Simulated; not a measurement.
# Monolayer FeCl2: simulated STM

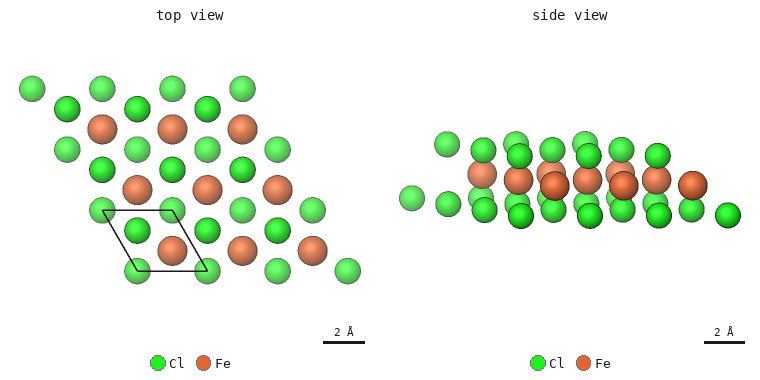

The relaxed structure from above and from the side.

Computed with DFT PBE+D3(BJ), scalar-relativistic, plane waves, PAW. Cutoff 420 eV, 27 × 27 k-points, Gaussian smearing 0.05 eV, dipole correction. Collinear spin; the stability of this spin state wasn't checked. No Hubbard term, so a correlated insulator may come out metallic. The run warns that the functional's potential is rough in the thin density of the vacuum, where the tip is; weak contrasts and barriers may feel it.

Model: Tersoff–Hamann, s-wave tip, no tip–sample forces. Bias windows are sharp sums over the levels of the k mesh.

```yaml
crystal:
  lattice:
    - [3.47782, 0.00000, 0.00000]
    - [-1.73891, 3.01188, 0.00000]
    - [0.00000, 0.00000, 19.82361]
  atoms:
    - { symbol: Cl, position: [0.00000, 0.00000, 0.42878] }
    - { symbol: Fe, position: [0.66667, 0.33333, 0.50000] }
    - { symbol: Cl, position: [0.33333, 0.66667, 0.57122] }
```

Part 1: Spin contrast

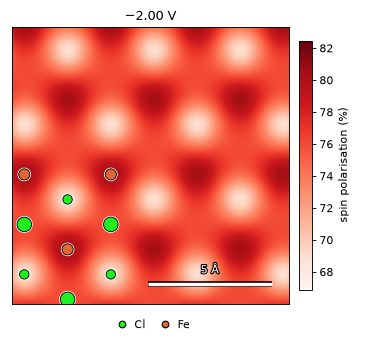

Spin polarisation (up minus down, over the sum) of the tunnelling density 3.6 Å above this surface.

What would a spin-polarised tip see, and which atoms carry the moments?

Answer. At −2.00 V the plane average is +76 %, from +69 % over the sites above the Cl atoms 2.8 Å below the top plane to +80 % over the Fe atoms 1.4 Å below the top plane. Plane averages at the other biases: −100 % at −0.50 V, −100 % at −0.25 V, −100 % at +0.25 V, −100 % at +0.50 V, −100 % at +1.00 V and −100 % at +1.50 V. The cell's net moment is 4.0 μB; by Löwdin projection the uppermost moments are +0.2 μB on one Cl atom (at the top), +3.5 μB on one Fe atom (1.4 Å below the top) and +0.2 μB on one Cl atom (2.8 Å below the top).

Part 2: One image

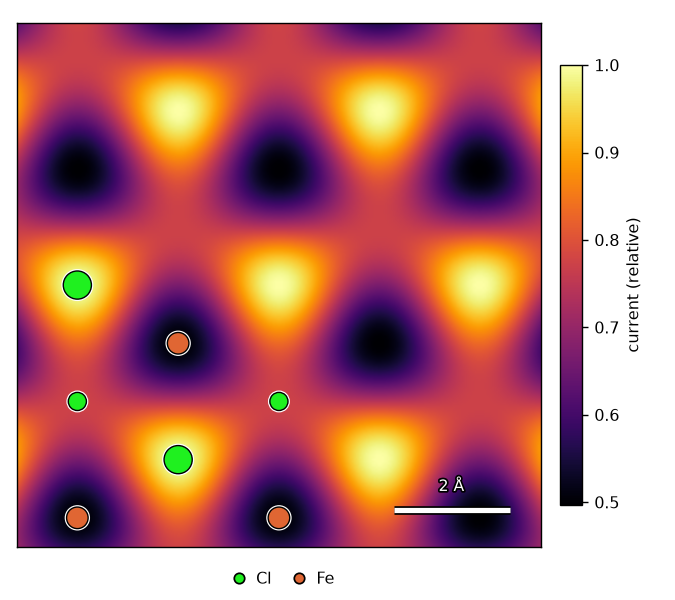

Constant-height image 4.0 Å above the topmost atom of this surface, sample bias −0.50 V. The atoms seen from above are drawn over one corner (deeper ones smaller).

What lies under the maxima and minima of this image?

Answer. The brightest spots lie over the top Cl atoms; the darkest points are over the Fe atoms 1.4 Å below the top plane. The brightest point carries 2 times the current of the darkest.

Part 3: Approach curves

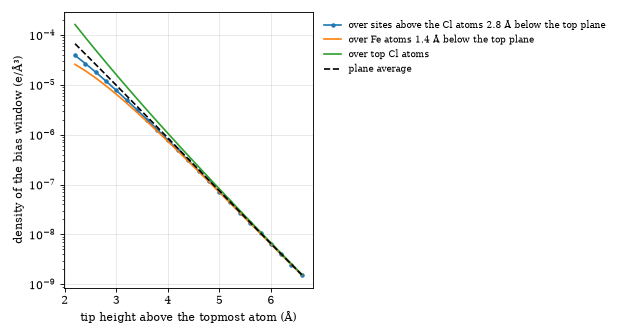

Approach curves over this surface at a sample bias of +1.00 V.

How fast does the current decay, and what apparent barrier height does that imply?

Answer. Near 4 Å the plane average falls as exp(−2.44 z/Å), a factor of 12 per ångström, which gives an apparent barrier of 5.7 eV (0.952 eV Å² times the slope squared). The vacuum level lies 5.42 eV above zero bias. The upper edge of the window lies 4.42 eV under it. The apparent barrier is above 4.42 eV. At 4 Å the 0.50 eV of states nearest the upper edge carry 50 % of the density. The value exceeds even the 5.42 eV between the vacuum level and the deepest states of the window, so their depth alone doesn't explain it. States away from the zone centre decay faster, since their momentum along the surface adds to the barrier, and that may account for the rest.

Part 4: Barrier map

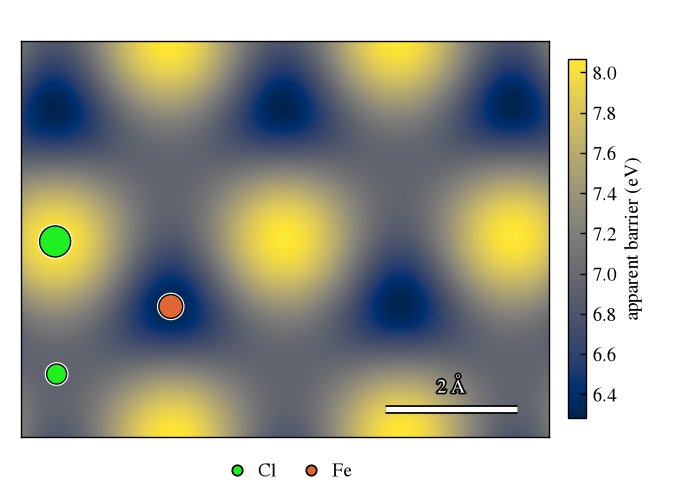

Map of the apparent barrier height, 0.952 eV Å² × (d ln I/dz)², 4.2 Å above this surface at −0.25 V; lighter colours are higher.

Where is the apparent barrier highest and lowest, and over what range?

Answer. It is highest, 8.1 eV, over the top Cl atoms, and lowest, 6.3 eV, over the Fe atoms 1.4 Å below the top plane. The vacuum level lies 5.42 eV above zero bias. The high values lie on or round the bright spots: there the density falls fastest, as the corrugation dies out with height.

Part 5: Bias series

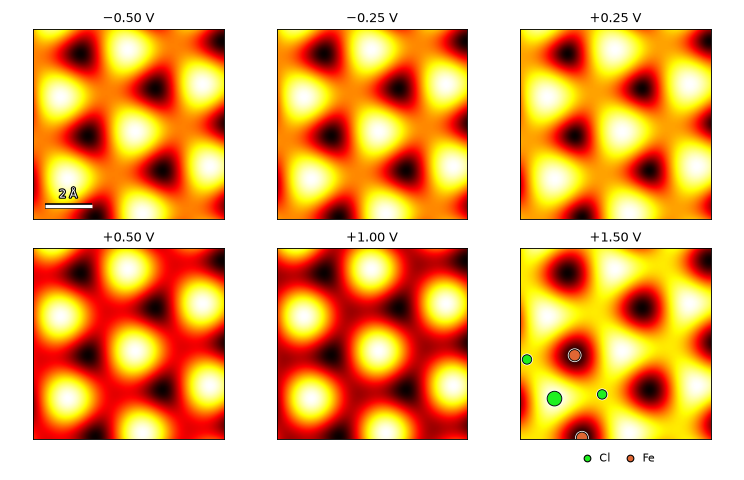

Constant-current images of this surface at 6 sample biases, each on its own colour scale; the last has the atoms seen from above drawn over one corner (deeper ones smaller).

How do the images change with bias?

Answer.
```json
{"bias": "−0.50 V", "set point (e/Å³)": "6.5 × 10⁻⁷", "corrugation": "33 pm", "brightest over": "top Cl atoms"}
{"bias": "−0.25 V", "set point (e/Å³)": "3.6 × 10⁻⁷", "corrugation": "31 pm", "brightest over": "top Cl atoms"}
{"bias": "+0.25 V", "set point (e/Å³)": "3.0 × 10⁻⁷", "corrugation": "40 pm", "brightest over": "top Cl atoms"}
{"bias": "+0.50 V", "set point (e/Å³)": "1.5 × 10⁻⁶", "corrugation": "24 pm", "brightest over": "top Cl atoms"}
{"bias": "+1.00 V", "set point (e/Å³)": "2.9 × 10⁻⁶", "corrugation": "24 pm", "brightest over": "top Cl atoms"}
{"bias": "+1.50 V", "set point (e/Å³)": "1.1 × 10⁻⁵", "corrugation": "12 pm", "brightest over": "top Cl atoms"}
```

The sheet has states at the Fermi level, so this model gives a current down to small biases. Its work function (top face) is 5.42 eV.

The weakest contrasts here depend on the k mesh and on the tip.

Run times: 3 timed runs behind this (inputs of 3 atoms) took 17 s to 1.8 min of wall time each, on one thread of Intel Xeon 6975P-C (Granite Rapids). Among them: PBE+D3(BJ) relaxation, 17 s. Launch command: `dft run input.yaml --threads 1 --pin off --max-ram 2211MiB --backend cpu --events-out ev --progress --plain --runs-dir out`. The hosts were shared, and the program was a development build.
